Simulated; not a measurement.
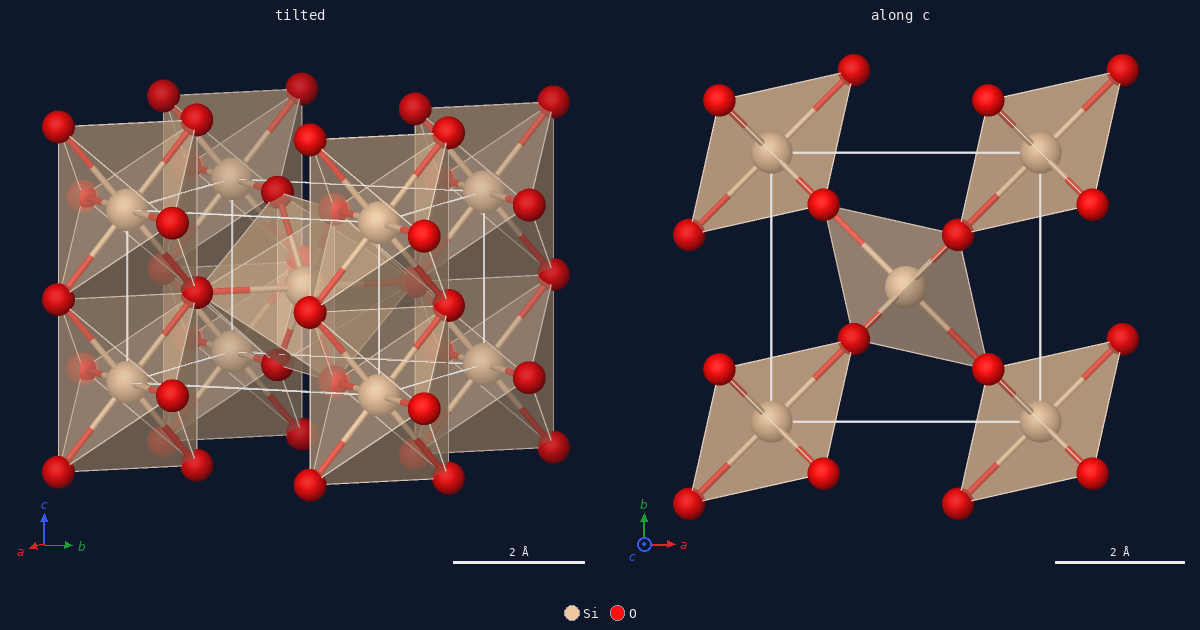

The structure above is drawn in polyhedral style and viewed slightly off an axis and along the c axis. The conventional unit cell is drawn as a box. Some neighbours outside the box are added.

SiO2, rutile, space group P4_2/mnm (No. 136), a = 4.185 Å, b = 4.185 Å, c = 2.669 Å, α = 90.00°, β = 90.00°, γ = 90.00°. Its origin is a structure as deposited in the Crystallography Open Database. Earlier steps of the study may have refined or changed the cell and positions. It went into a calculation with the program.

This one geometry was computed with an electronic-structure code (DFT, plane waves, PAW) at three levels of theory: r2SCAN, HSE06 and PBE. It was relaxed beforehand with r2SCAN.

### Which level gives the highest pressure at this volume, and what does that say about its equilibrium volume?

Highest: PBE (9.6 GPa), which points to the largest equilibrium volume. Lowest, with the smallest volume: HSE06 (-1.9 GPa). Levels within 0.5 GPa of each other can't be told apart.

### How does the band gap change with the level of theory?

PBE: a gap of 5.56 eV, direct; r2SCAN: a gap of 6.51 eV, direct; HSE06: a gap of 7.66 eV, direct.

### Collect the results in a table.

| level | cutoff (eV) | k-mesh of the run's cell | gap (eV) | pressure (GPa) |
| --- | --- | --- | --- | --- |
| r2SCAN | 500 | 6×6×10 | 6.51 | 0.0 |
| HSE06 | 420 | 4×4×6 | 7.66 | -1.9 |
| PBE | 420 | 6×6×10 | 5.56 | 9.6 |

Gaps are taken on the k-mesh or band path of each run.

Wall times with 6 atoms in the input: PBE single point, 1 s; r2SCAN single point, 2.2 s; HSE06 single point, 16 s. They ran on 4 threads of Arm Neoverse V2. Launch command: `dft run input.yaml --threads 4 --pin off --max-ram 5529MiB --backend cpu --events-out ev --progress --plain --runs-dir out`. The times give a sense of scale, and aren't a controlled comparison. The hosts were shared, and the program was a development build.
